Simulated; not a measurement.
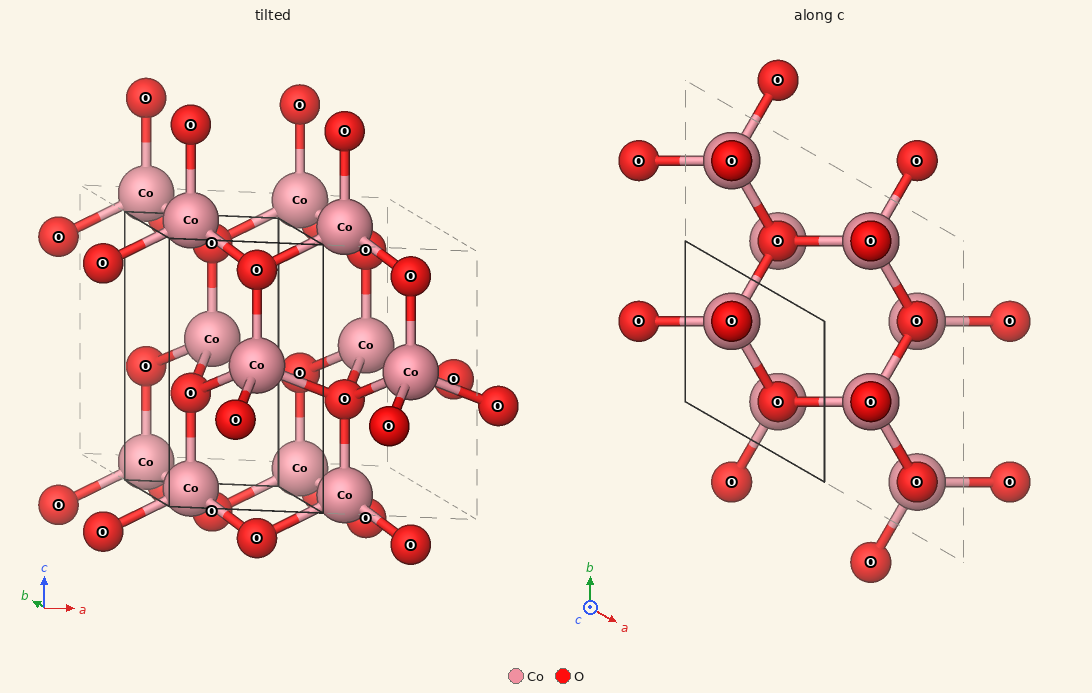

Shown here is a ball-and-stick view of the crystal, taken slightly off an axis and along the c axis. Shown are 2×2×1 repeats of the conventional unit cell, one of them outlined in solid lines. Some neighbours outside the box are added.

CoO, space group P6_3mc (No. 186), a = 3.05 Å, b = 3.05 Å, c = 5.25 Å, α = 90.00°, β = 90.00°, γ = 120.00°.

Results below were computed with an electronic-structure code, DFT PBEsol, scalar-relativistic, plane waves, PAW; the settings were plane-wave cutoff 420 eV, k-points about 0.20 Å⁻¹ apart, Gaussian smearing of 0.15 eV, collinear spins. The state is antiferromagnetic, in a cell of 8 atoms.

Is the electronic structure metallic or gapped?

No gap: in this calculation bands cross the Fermi level.

Would the cell expand or shrink if it could?

The computed pressure is -0.1 GPa, close to zero.

It goes back to a structure listed in the Materials Project. Earlier steps of the study, as a rule a relaxation of our own, may have changed the cell and positions, so they can lie some per cent off the listed ones. It was run through an electronic-structure code as a DFT input.

The PBEsol single point behind this (8 atoms in its input) took 96 s of wall time on 2 threads of Arm Neoverse V1, with a peak memory of 0.76 GiB. The command was `dft run input.yaml --threads 2 --pin off --max-ram 5120MiB --backend cpu --events-out ev --progress --plain --runs-dir out`. The host was shared, so the time is rough. The program was a development build.
